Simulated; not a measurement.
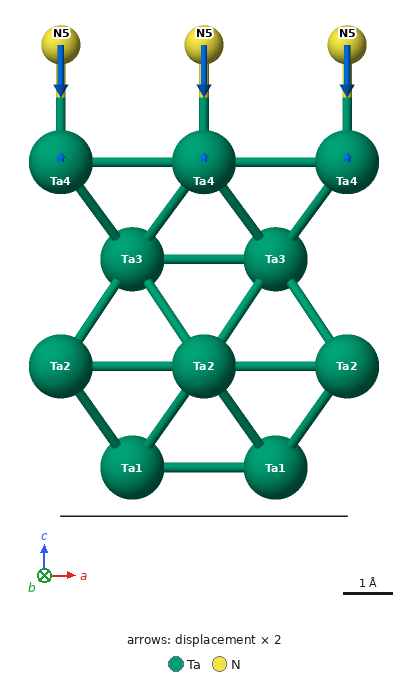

A constrained relaxation of a slab of composition Ta$_{4}$N (cut from the Fm-3m phase). The starting structure is drawn; blue arrows show the displacements, magnified 2 times.

A ball-and-stick model of the 2 × 3 repeat of the cell, outlined in the plane, without the vacuum, seen along the b axis.

Case: N put at a top Ta site. The slab is the (1 0 0) face of Ta with N on it. 2 atoms are held fixed.

Level of theory: DFT PBEsol, scalar-relativistic, plane waves, PAW.

Input
```yaml
crystal:
  lattice:
    - [2.9525883348, 0.0, 0.0]
    - [0.0, 2.9525883348, 0.0]
    - [0.0, 0.0, 25.2633857008]
  atoms:
    - { symbol: Ta, position: [0.5, 0.5, 0.3364552994] }
    - { symbol: Ta, position: [0.0, 0.0, 0.4190964489] }
    - { symbol: Ta, position: [0.5, 0.5, 0.5065613038] }
    - { symbol: Ta, position: [0.0, 0.0, 0.585864131] }
    - { symbol: "N", position: [0.0, 0.0, 0.6816549339] }
basis:
  ecutwfc: 420
kpoints:
  mp_grid: { grid: [10, 10, 1] }
hamiltonian:
  xc: pbesol
scf:
  occupations: { method: gaussian, width: 0.1 }
output:
  forces: true
  eigenvalues: true
  write_density: true
  write_potential: true
  elf: true
  volumetric_format: npy
relax:
  adjacent_minimum: "off"
  f_tol: 0.03
  max_steps: 70
  constraints: [{ sites: [0, 1] }]
efield:
  axis: 3
  dipole_correction: true
  ramp_width: 0.04
```

Command:
```bash
dft run input.yaml --threads 2 --pin off --max-ram 5120MiB --backend cpu --events-out ev --progress --plain --runs-dir out
```

> What happened in the run?

After 5 accepted moves (6 points after the start) the energy has fallen by 2.277 eV per cell of the calculation. Largest force component left free by the constraints: 4.5 eV/Å at the start, 0.0058 eV/Å at the end. 1 step only repeated the SCF at the same geometry. N5 moves most: 0.55 Å along the normal (−c). Largest moves by element: N 0.55 Å, Ta 0.11 Å. The cell stays as it was. Among the contacts that change: Ta4–N5 2.420 → 1.767 Å, Ta3–Ta4 2.894 → 2.994 Å, Ta2–Ta3 3.040 → 3.014 Å. Cost: 28 s on 2 threads of Intel(R) Xeon(R) 6975P-C (Granite Rapids) (shared host), peak memory 0.55 GiB.

Limits of the set-up: the cell has an odd number of electrons but was run without spin polarisation; the periodic images lie only 3.0 Å apart, so the values are limited by the cell's size.
